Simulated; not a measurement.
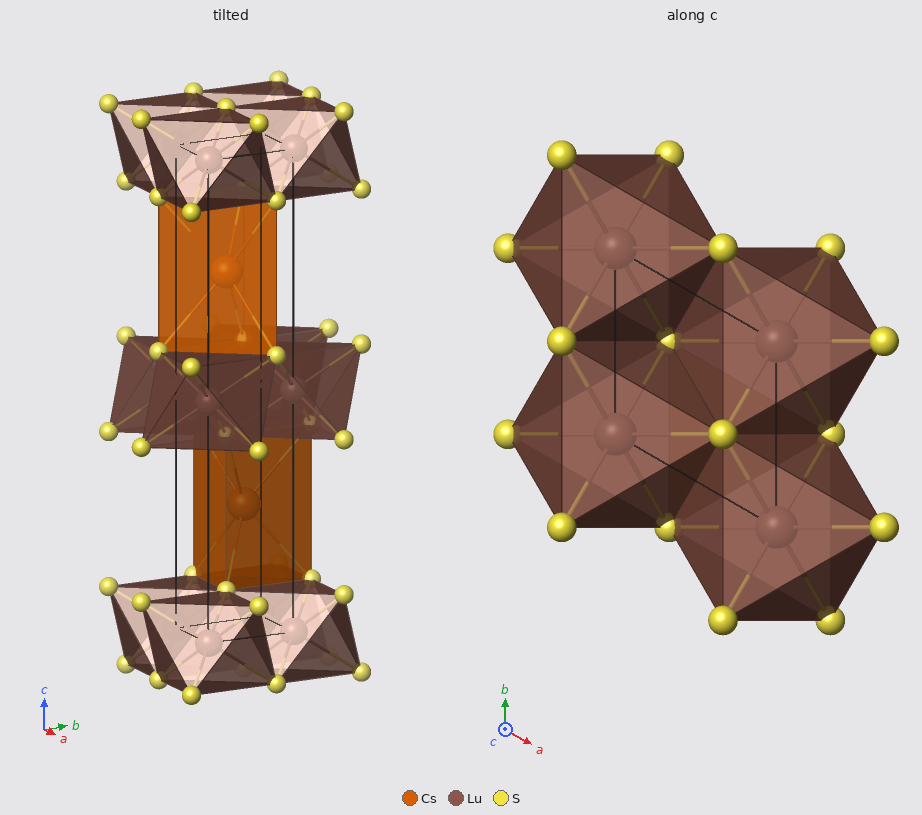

Shown here is a polyhedral view of the crystal, taken slightly off an axis and along the c axis. The wireframe shows the conventional unit cell. Some atoms of the next cells are drawn as well.

CsLuS2, space group P6_3/mmc (No. 194), a = 3.998 Å, b = 3.998 Å, c = 16.040 Å, α = 90.00°, β = 90.00°, γ = 120.00°. The structure was taken from a structure listed in the Materials Project. Earlier steps of the study, as a rule a relaxation of our own, may have changed the cell and positions, so they can lie some per cent off the listed ones. The program was used for an electronic-structure calculation on it.

This one geometry was computed with an electronic-structure code (DFT, plane waves, PAW) at five levels of theory: PBE, PBE with spin-orbit coupling, r2SCAN, HSE06 and PBE0. It was relaxed beforehand with r2SCAN.

How does the band gap change with the level of theory?

Answer. PBE with spin-orbit coupling: a gap of 2.07 eV, indirect; PBE: a gap of 2.13 eV, indirect; r2SCAN: a gap of 2.51 eV, indirect; HSE06: a gap of 3.09 eV, indirect; PBE0: a gap of 3.78 eV, indirect.

Collect the results in a table.

Answer.
| level | cutoff (eV) | k-mesh of the run's cell | gap (eV) | pressure (GPa) |
| --- | --- | --- | --- | --- |
| PBE | 420 | 12×12×2 | 2.13 | 0.8 |
| PBE with spin-orbit coupling | 420 | 12×12×2 | 2.07 | 0.7 |
| r2SCAN | 500 | 12×12×2 | 2.51 | 0.0 |
| HSE06 | 420 | 6×6×2 | 3.09 | 0.5 |
| PBE0 | 420 | 6×6×2 | 3.78 | 0.4 |

Gaps are taken on the k-mesh, the band path or extra points of each run.

Run times: 5 timed runs behind this (inputs of 8 atoms) needed 16 s to 5.2 min of wall time each (median 2.4 min), on 4 threads of Arm Neoverse V1. For example: PBE band structure, 16 s; r2SCAN single point, 21 s; PBE0 single point, 5.1 min; HSE06 single point, 5.2 min. The times give a sense of scale, and aren't a controlled comparison. The hosts were shared with other jobs. The program was a development build.
